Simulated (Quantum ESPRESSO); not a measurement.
Al: relaxation of cell and atoms (part 2 of 2)

Al (P-1, 2 atoms in the cell); Kohn-Sham DFT of a periodic cell, RPBE with D3(BJ), GBRV 1.5 LDA, no spin polarisation (Quantum ESPRESSO 7.5); cutoff 612.26 eV, 7×7×7 k-mesh, Gaussian smearing of 0.136 eV. The structure derives from a Materials Project entry.

Geometry of the input (Å; fractional positions):
```
0.0000  -3.1824  0.0000
-3.1824  0.0000  0.0000
0.0000  0.0000  -3.1824
Al 0.6755  0.5652  0.5358
Al 0.8245  0.9348  0.9642
```

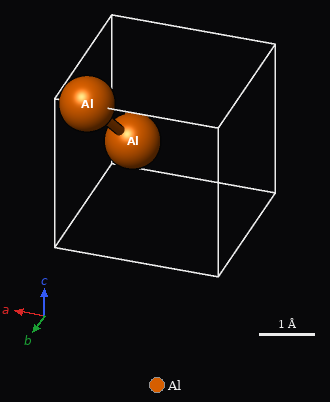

Fig. 1: The structure as given in the input (ball-and-stick view of the cell of the calculation, seen at an oblique angle). An atom can appear more than once, as a periodic image.

## Output, continued
```
     iteration #  3     ecut=    45.00 Ry     beta= 0.50
     Davidson diagonalization with overlap
     ethr =  2.06E-05,  avg # of iterations =  2.0

     total energy              =     -13.60832985 Ry
     estimated scf accuracy    <       0.00012149 Ry

[... 113 further cycles ...]
     iteration #  2     ecut=    45.00 Ry     beta= 0.50
     Davidson diagonalization with overlap
     ethr =  4.95E-11,  avg # of iterations =  1.0

     total energy              =     -13.76142809 Ry
     estimated scf accuracy    <          3.8E-10 Ry

     iteration #  3     ecut=    45.00 Ry     beta= 0.50
     Davidson diagonalization with overlap
     ethr =  6.31E-12,  avg # of iterations =  1.0

     total energy              =     -13.76142809 Ry
     estimated scf accuracy    <          1.7E-11 Ry

     iteration #  4     ecut=    45.00 Ry     beta= 0.50
     Davidson diagonalization with overlap
     ethr =  2.85E-13,  avg # of iterations =  1.3

     End of self-consistent calculation

     Number of k-points >= 100: set verbosity='high' to print the bands.

     the Fermi energy is    10.3029 ev

!    total energy              =     -13.76142809 Ry
     estimated scf accuracy    <          2.5E-12 Ry
     smearing contrib. (-TS)   =      -0.00020996 Ry
     internal energy E=F+TS    =     -13.76121814 Ry

     The total energy is F=E-TS. E is the sum of the following terms:
     one-electron contribution =       7.02776243 Ry
     hartree contribution      =       0.02481267 Ry
     xc contribution           =      -8.87767984 Ry
     ewald contribution        =     -11.60989213 Ry
     DFT-D3 Dispersion         =      -0.32622126 Ry

     convergence has been achieved in   4 iterations

     Forces acting on atoms (cartesian axes, Ry/au):

     atom    1 type  1   force =     0.00000488   -0.00000833    0.00000225
     atom    2 type  1   force =    -0.00000488    0.00000833   -0.00000225

     Total force =     0.000014     Total SCF correction =     0.000000

     Computing stress (Cartesian axis) and pressure

          total   stress  (Ry/bohr**3)                   (kbar)     P=       -0.08
  -0.00000015   0.00000001  -0.00000012           -0.02        0.00       -0.02
   0.00000001  -0.00000015   0.00000071            0.00       -0.02        0.10
  -0.00000012   0.00000071  -0.00000125           -0.02        0.10       -0.18

     Energy error            =      5.3E-08 Ry
     Gradient error          =      8.3E-06 Ry/Bohr
     Cell gradient error     =      1.8E-01 kbar

     bfgs converged in  22 scf cycles and  21 bfgs steps
     (criteria: energy <  1.0E-05 Ry, force <  4.0E-04 Ry/Bohr, cell <  3.0E-01 kbar)

     End of BFGS Geometry Optimization

     Final enthalpy           =     -13.7614280933 Ry

     File ./tmp/pwscf.bfgs deleted, as requested
Begin final coordinates
     new unit-cell volume =    179.58944 a.u.^3 (    26.61241 Ang^3 )
     density =      3.36714 g/cm^3

CELL_PARAMETERS (angstrom)
   0.004298866  -2.666223954   0.009538771
  -2.666210081  -0.004340850  -0.012637949
   0.017728468  -0.013152986  -3.743491521

ATOMIC_POSITIONS (crystal)
Al               0.4999921057        0.5000045456        0.5000007657
Al               1.0000078943        0.9999954544        0.9999992343
End final coordinates

     Final scf calculation at the relaxed structure.
     The G-vectors are recalculated for the final unit cell
     Results may differ from those at the preceding step.

     G-vector sticks info
     --------------------
     sticks:   dense  smooth     PW     G-vecs:    dense   smooth      PW
     Sum         725     357    113                20735     7363    1297

     Using Slab Decomposition

     bravais-lattice index     =            0
     lattice parameter (alat)  =       6.0139  a.u.
     unit-cell volume          =     179.5894 (a.u.)^3
     number of atoms/cell      =            2
     number of atomic types    =            1
     number of electrons       =         6.00
     number of Kohn-Sham states=            8
     kinetic-energy cutoff     =      45.0000  Ry
     charge density cutoff     =     360.0000  Ry
     scf convergence threshold =      4.0E-12
     mixing beta               =       0.5000
     number of iterations used =            8  plain     mixing
     press convergence thresh. =      3.0E-01
     Exchange-correlation= RPBE
                           (   1   4  44   4   0   0   0)

     celldm(1)=   6.013935  celldm(2)=   0.000000  celldm(3)=   0.000000
     celldm(4)=   0.000000  celldm(5)=   0.000000  celldm(6)=   0.000000

     crystal axes: (cart. coord. in units of alat)
               a(1) = (   0.001351  -0.837793   0.002997 )
               a(2) = (  -0.837789  -0.001364  -0.003971 )
               a(3) = (   0.005571  -0.004133  -1.176297 )

     reciprocal axes: (cart. coord. in units 2 pi/alat)
               b(1) = (  0.001923 -1.193594  0.004203 )
               b(2) = ( -1.193588 -0.001945 -0.005646 )
               b(3) = (  0.004034 -0.003035 -0.850096 )

     PseudoPot. # 1 for Al read from file:
     al_lda_v1.uspp.F.UPF
     Pseudo is Ultrasoft + core correction, Zval =  3.0
     Generated by new atomic code, or converted to UPF format
     Using radial grid of  893 points,  3 beta functions with:
                l(1) =   0
                l(2) =   1
                l(3) =   2
     Q(r) pseudized with  8 coefficients,  rinner =    0.900   0.900   0.900
                                                       0.900   0.900

     atomic species   valence    mass     pseudopotential
     Al                3.00    26.98150     Al( 1.00)

      2 Sym. Ops., with inversion, found ( 1 have fractional translation)

   Cartesian axes

     site n.     atom                  positions (alat units)
         1        Al     tau(   1) = (  -0.4154374  -0.4216384  -0.5886364  )
         2        Al     tau(   2) = (  -0.8308634  -0.8432967  -1.1772699  )

     --------------------------------------------
     DFT-D3 Dispersion Correction (3-body terms):
     --------------------------------------------
       Reference C6 values for interpolation:

         atom   Coordination number   C6
         Al         0.000          1081.08
         Al         0.965           875.51
         Al         1.931           513.50
         Al         2.915           307.19

       Values used:

         atom   Coordination number  R0_AB[au]  C6      C8
         Al        11.094            3.789    307.19  29441.29
         Al        11.094            3.789    307.19  29441.29

         Molecular C6 ( Ry / a.u.^6 ) =      1228.76

     number of k points=   172  Gaussian smearing, width (Ry)=  0.0100

     Number of k-points >= 100: set verbosity='high' to print them.

     Dense  grid:    20735 G-vectors     FFT dimensions: (  32,  32,  48)

     Smooth grid:     7363 G-vectors     FFT dimensions: (  24,  24,  32)

     Initial potential from superposition of free atoms

     starting charge       5.9956, renormalised to       6.0000
     Starting wfcs are    8 randomized atomic wfcs

     Self-consistent Calculation

     iteration #  1     ecut=    45.00 Ry     beta= 0.50
     Davidson diagonalization with overlap
     c_bands:  1 eigenvalues not converged
     c_bands:  1 eigenvalues not converged
     c_bands:  2 eigenvalues not converged
     c_bands:  1 eigenvalues not converged
     c_bands:  1 eigenvalues not converged
     c_bands:  1 eigenvalues not converged
     c_bands:  1 eigenvalues not converged
     c_bands:  1 eigenvalues not converged
     c_bands:  1 eigenvalues not converged
     c_bands:  1 eigenvalues not converged
     c_bands:  1 eigenvalues not converged
     c_bands:  1 eigenvalues not converged
     c_bands:  1 eigenvalues not converged
     c_bands:  1 eigenvalues not converged
     c_bands:  1 eigenvalues not converged
     c_bands:  1 eigenvalues not converged
     c_bands:  1 eigenvalues not converged
     c_bands:  1 eigenvalues not converged
     c_bands:  1 eigenvalues not converged
     c_bands:  1 eigenvalues not converged
     c_bands:  1 eigenvalues not converged
     ethr =  1.00E-06,  avg # of iterations = 13.5

     total energy              =     -13.76208313 Ry
     estimated scf accuracy    <       0.01448495 Ry

     iteration #  2     ecut=    45.00 Ry     beta= 0.50
     Davidson diagonalization with overlap
     ethr =  2.41E-04,  avg # of iterations =  1.0

     total energy              =     -13.76132335 Ry
     estimated scf accuracy    <       0.00324803 Ry

     iteration #  3     ecut=    45.00 Ry     beta= 0.50
     Davidson diagonalization with overlap
     ethr =  5.41E-05,  avg # of iterations =  1.0

     total energy              =     -13.76141125 Ry
     estimated scf accuracy    <       0.00000752 Ry

     iteration #  4     ecut=    45.00 Ry     beta= 0.50
     Davidson diagonalization with overlap
     ethr =  1.25E-07,  avg # of iterations =  2.1

     total energy              =     -13.76141314 Ry
     estimated scf accuracy    <       0.00000009 Ry

     iteration #  5     ecut=    45.00 Ry     beta= 0.50
     Davidson diagonalization with overlap
     ethr =  1.52E-09,  avg # of iterations =  1.8

     total energy              =     -13.76141316 Ry
     estimated scf accuracy    <          4.9E-09 Ry

     iteration #  6     ecut=    45.00 Ry     beta= 0.50
     Davidson diagonalization with overlap
     ethr =  8.20E-11,  avg # of iterations =  1.6

     total energy              =     -13.76141316 Ry
     estimated scf accuracy    <          1.5E-10 Ry

     iteration #  7     ecut=    45.00 Ry     beta= 0.50
     Davidson diagonalization with overlap
     ethr =  2.52E-12,  avg # of iterations =  1.8

     End of self-consistent calculation

     Number of k-points >= 100: set verbosity='high' to print the bands.

     the Fermi energy is    10.3030 ev

!    total energy              =     -13.76141316 Ry
     estimated scf accuracy    <          1.3E-12 Ry
     smearing contrib. (-TS)   =      -0.00021005 Ry
     internal energy E=F+TS    =     -13.76120311 Ry

     The total energy is F=E-TS. E is the sum of the following terms:
     one-electron contribution =       7.02775930 Ry
     hartree contribution      =       0.02481404 Ry
     xc contribution           =      -8.87766305 Ry
     ewald contribution        =     -11.60989213 Ry
     DFT-D3 Dispersion         =      -0.32622126 Ry

     convergence has been achieved in   7 iterations

     Forces acting on atoms (cartesian axes, Ry/au):

     atom    1 type  1   force =     0.00000477   -0.00000826    0.00000231
     atom    2 type  1   force =    -0.00000477    0.00000826   -0.00000231

     Total force =     0.000014     Total SCF correction =     0.000000

     Computing stress (Cartesian axis) and pressure

          total   stress  (Ry/bohr**3)                   (kbar)     P=       -0.11
  -0.00000049   0.00000001  -0.00000012           -0.07        0.00       -0.02
   0.00000001  -0.00000050   0.00000071            0.00       -0.07        0.10
  -0.00000012   0.00000071  -0.00000116           -0.02        0.10       -0.17

=------------------------------------------------------------------------------=
   JOB DONE.
=------------------------------------------------------------------------------=
```

## Key numbers

```csv
quantity,value
outcome,converged
space group (tolerance 0.01 Å),P-1 (2) → I4/mmm (139)
electrons treated,6
free energy,−187.2336 eV
Fermi energy,10.303 eV
gap on the k-point mesh,none (metallic)
pressure,−0.01 GPa
final volume,26.61 Å³
largest force (length of the vector) at the end,under 0.001 eV/Å
final cell,"a = 2.666 Å, b = 2.666 Å, c = 3.744 Å, α = 90.00°, β = 90.00°, γ = 90.00°"
hardware,"1 thread of Intel Xeon @ 2.50GHz (Skylake/Cascade Lake), 16 GiB of memory available, shared host"
wall time,6.7 min
peak memory,0.09 GiB
```

Further notes kept with the run: potentials made for another functional. Notes on the run: negative rho. Points of doubt noted for this run: potentials made for another functional.
